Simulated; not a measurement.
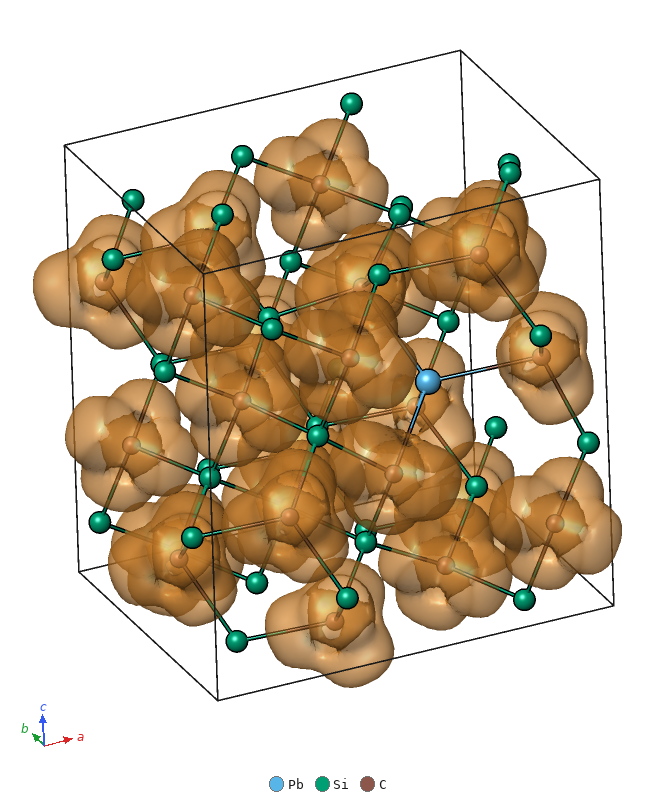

Si23PbC24 (cell with a defect). Isosurface of the electron localisation function at 0.7 (orange), seen slightly off an axis. Core shells and regions of very low density are left out. Sticks mark near contacts.

Method: DFT PBE, scalar-relativistic, plane waves, PAW.

Core electrons are frozen (PAW), and the valence fields are smoothed inside the atomic spheres.

### What do the ELF domains correspond to?

The ELF exceeds this value in 24 regions on C in which the atom's valence shell and bonds are merged, counted in one cell of 48 atoms. Regions shared between cells count once. Along the contacts the grid gives the following. Si–C (1.85 Å): the ELF peaks at about 0.95 between the atoms (localised, covalent bonding). Pb–C (2.16 Å): the ELF peaks at about 0.75 in the valence shell of C, 0.7 Å from its nucleus, and is about 0.35 at the midpoint.

### Does the calculation make it a metal, or give it a gap?

It is gapped, with a Kohn–Sham gap of 2.7 eV on the k-point mesh (the band edges may lie off the mesh, which would make the gap smaller).

Time and hardware: a run of the PBE relaxation behind this (48 atoms in its input) took 59 s of wall time on 4 threads of Arm Neoverse V1, with a peak memory of 1.1 GiB. Command: `dft run input.yaml --threads 4 --pin off --max-ram 6144MiB --backend cpu --events-out ev --progress --plain --runs-dir out`. The host was shared with other jobs. The program was a development build.
